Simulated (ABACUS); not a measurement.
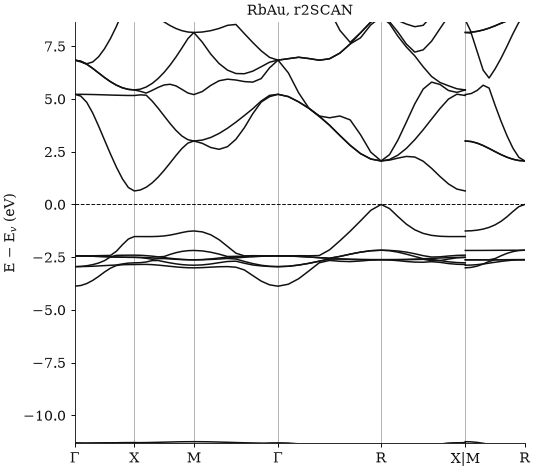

What does this figure show?

Band structure of CsCl-type RbAu, space group Pm-3m (No. 221), 2 atoms in the cell (cubic a = 4.098 Å). Method: r2SCAN, SG15 ONCV 1.2 PBE, no spin polarisation, no spin-orbit coupling, 1197 eV cutoff, Fermi-Dirac smearing of 0.05 eV (ABACUS). Energies are counted from the top of the valence band.

The bands leave a gap. The gap along this path is 0.64 eV and indirect, from the valence-band top at R to the conduction-band bottom at X; the smallest direct gap is 2.06 eV, at R. The top valence level at R is a single band, not degenerate (spin aside). The top valence band spans 2.4 eV and the lowest conduction band 4.6 eV. The direct gaps are 7.66 eV at Γ, 4.27 eV at M and 2.16 eV at X.

The density is read from an earlier self-consistent run, whose mesh may be coarse. The potentials were made for another functional. Spin-orbit coupling is left out, which matters for Au. LDA, GGA and most meta-GGA functionals understate gaps.

Cost: a run of the ABACUS calculation behind this (2 atoms in its input, one SCF iteration) needed 29 s of wall time on 4 MPI ranks of Intel Xeon 6975P-C (Granite Rapids). Command: `OMP_NUM_THREADS=1 mpirun -np 4 abacus > log`. The host was shared, so the time is rough.
